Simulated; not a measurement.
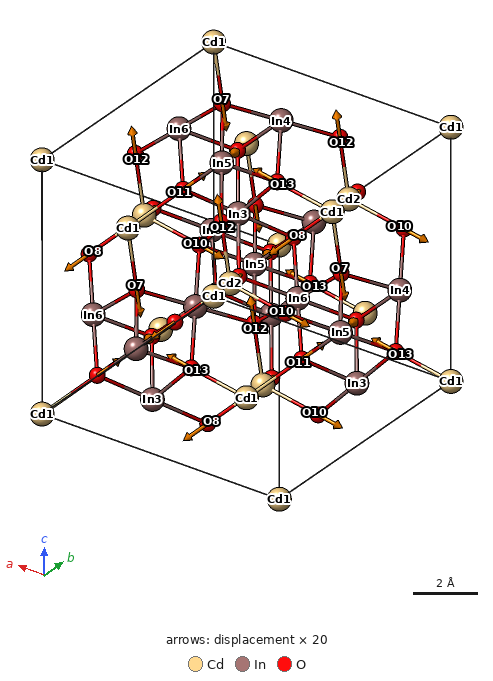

This is a relaxation of solid CdIn2O4 (built on the measured structure type). The starting structure is drawn; orange arrows show the displacements (the part carried along by the change of the cell is left out), magnified 20 times.

The picture is a ball-and-stick view of the conventional cell (4 times the calculation's cell), seen from a free direction. Lengths and directions refer to the drawn axes.

Computed with DFT, PBE, plane waves, PAW.

Input
```yaml
crystal:
  lattice:
    - [0.0, 4.583, 4.583]
    - [4.583, 0.0, 4.583]
    - [4.583, 4.583, 0.0]
  atoms:
    - { symbol: Cd, position: [0.0, 0.0, 0.0] }
    - { symbol: Cd, position: [0.25, 0.25, 0.25] }
    - { symbol: In, position: [0.625, 0.625, 0.625] }
    - { symbol: In, position: [0.125, 0.625, 0.625] }
    - { symbol: In, position: [0.625, 0.625, 0.125] }
    - { symbol: In, position: [0.625, 0.125, 0.625] }
    - { symbol: O, position: [0.865, 0.865, 0.865] }
    - { symbol: O, position: [0.845, 0.385, 0.385] }
    - { symbol: O, position: [0.865, 0.865, 0.405] }
    - { symbol: O, position: [0.385, 0.845, 0.385] }
    - { symbol: O, position: [0.405, 0.865, 0.865] }
    - { symbol: O, position: [0.385, 0.385, 0.385] }
    - { symbol: O, position: [0.865, 0.405, 0.865] }
    - { symbol: O, position: [0.385, 0.385, 0.845] }
kpoints:
  mp_grid: { grid: [4, 4, 4] }
hamiltonian:
  xc: pbe
scf:
  occupations: { method: fermi_dirac, width: 0.02 }
relax:
  f_tol: 0.005
  cell: {}
output:
  write_density: true
  write_potential: true
  elf: true
  volumetric_format: npy
```

Command:
```bash
dft run input.yaml --threads 4 --pin off --max-ram 7372MiB --backend cpu --events-out ev --progress --plain --runs-dir out
```

Q: Describe the change and its energy.

A: The largest moves relative to the cell, 0.049 Å, are those of 8 atoms (O7, O8, O9, O10 and others). O7 goes along [−1 −1 −1]. Cd and In stay in place. Cell: a = b = c 9.166 → 9.315 Å (+1.6 %). Volume +5.0 %. Some distances before and after: Cd1–O11 2.143 → 2.227 Å, In3–O10 2.204 → 2.214 Å. The space group stays Fd-3m (No. 227). The energy falls by 0.321 eV per cell of the calculation in 3 accepted moves (5 points after the start). Largest force component: 0.47 eV/Å at the start, 0.00037 eV/Å at the end. Pressure: 6.03 GPa at the start and 0.04 GPa at the end. At 2 points the geometry stayed and the basis and grid were re-selected for the new cell (energy shift of 42.1 meV per cell of the calculation at most each time).

Time and hardware: the PBE relaxation behind this (14 atoms in its input) needed 17 s of wall time on 4 threads of Arm Neoverse V1, with a peak memory of 0.77 GiB. The host was shared, and the program was a development build.
